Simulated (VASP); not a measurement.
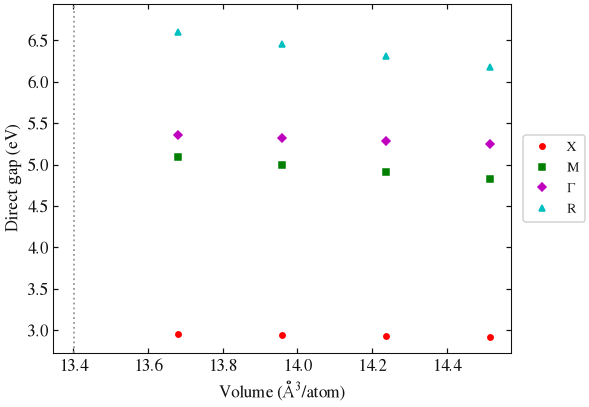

Direct gap at each named k point. One run is left out (dotted line).

System: cubic perovskite-type HfPbO₃, space group Pm-3m, 5 atoms in the cell. The cell is scaled uniformly. VASP 6.6.1; r2SCAN, VASP PAW PBE potentials, release 64 (Pb_d, Hf_pv, O), no spin polarisation, no spin-orbit coupling, 6×6×6 k mesh, 520 eV cutoff, Gaussian smearing of 0.02 eV.

| volume | X (eV) | M (eV) | Γ (eV) | R (eV) |
| --- | --- | --- | --- | --- |
| 13.68 Å³/atom | 2.95 | 5.09 | 5.35 | 6.60 |
| 13.96 Å³/atom | 2.94 | 5.00 | 5.32 | 6.45 |
| 14.24 Å³/atom | 2.93 | 4.91 | 5.28 | 6.31 |
| 14.52 Å³/atom | 2.92 | 4.83 | 5.24 | 6.18 |

Q: Estimate the values at 13.40 Å³/atom.

A: Fits through the other points against the logarithm of the volume give 2.96 eV at X, 5.18 eV at M, 5.39 eV at Γ and 6.74 eV at R (straight lines). The run itself gives 2.96, 5.18, 5.38 and 6.75 eV, within 0.01 eV of the estimates.

Q: What are the deformation potentials dE/d ln V?

A: Straight lines against ln V have slopes of −0.5 eV at X, −4.4 eV at M, −1.7 eV at Γ and −7.1 eV at R.

The smallest gap over all k points computed is 2.96, 2.95, 2.94, 2.90 and 2.84 eV in turn; it lies up to 0.08 eV under the lowest value plotted. The PAW data sets were made with another functional. Spin-orbit coupling is left out, which matters for Pb and Hf. HfPbO3 is cubic only at high temperature; at room temperature it is distorted.

Time and hardware: 5 timed runs behind this (r2SCAN equation of state; inputs of 5 atoms) took 94 s to 2.4 min of wall time each (median 2.1 min), on 2 MPI ranks of Intel Xeon Platinum 8259CL (Skylake/Cascade Lake). Launch command: `mpirun -np 2 vasp_std > vasp.out`. The hosts were shared with other jobs.
